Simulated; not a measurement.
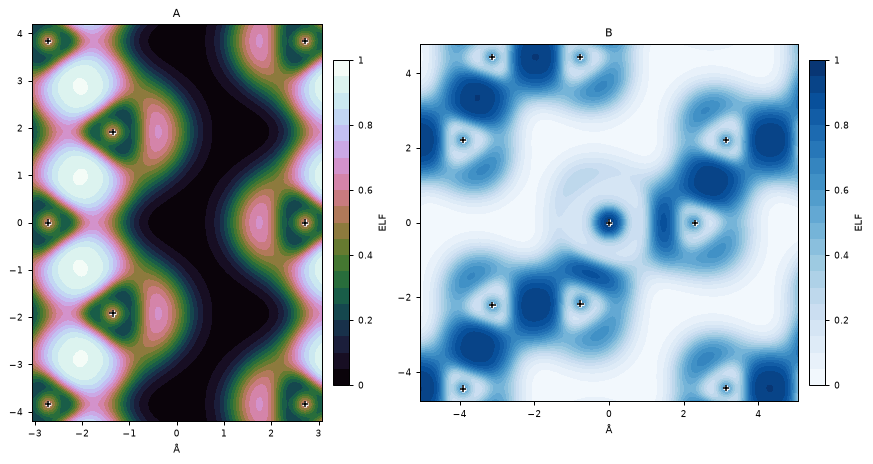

The electron localisation function of 2 systems, each on a plane through atoms (crosses mark nuclei in the plane).

All numbers below come from DFT PBEsol, scalar-relativistic, plane waves, PAW.

System 1: Si, the (110) plane of the conventional cell. Space group Fd-3m; a cell that goes back to a database of computed crystals (as listed there, or changed since), not necessarily the ambient phase.

```
Si
1.0
     5.43383    0.00000    0.00000
     0.00000    5.43383    0.00000
     0.00000    0.00000    5.43383
Si
8
Direct
  0.75000 0.25000 0.25000
  0.25000 0.75000 0.25000
  0.25000 0.25000 0.75000
  0.75000 0.75000 0.75000
  0.50000 0.00000 0.00000
  0.00000 0.50000 0.00000
  0.00000 0.00000 0.50000
  0.50000 0.50000 0.50000
```

System 2: CuSi₃₁ (cell with a defect), the (101̄) plane of the calculation cell. Spin-polarised.

> Which map belongs to which system?

Panel A is system 1, Si: the plane holds Si. Si–Si (2.35 Å): the ELF peaks at about 0.95 between the atoms; localised, covalent bonding. Panel B is system 2, CuSi₃₁: the plane holds Cu and Si. Cu–Si (2.30 Å): the ELF peaks at about 0.85 in the valence shell of Si, 0.8 Å from its nucleus, and is about 0.55 at the midpoint.

Wall time of the runs: PBEsol cell relaxation (2 atoms), 1.1 s on 4 threads of Arm Neoverse V2; PBEsol relaxation (32 atoms), 3.1 min on 4 threads of Intel Xeon Platinum 8259CL (Skylake/Cascade Lake). The times give a sense of scale, and aren't a controlled comparison. The hosts were shared, so the times are rough. The program was a development build.
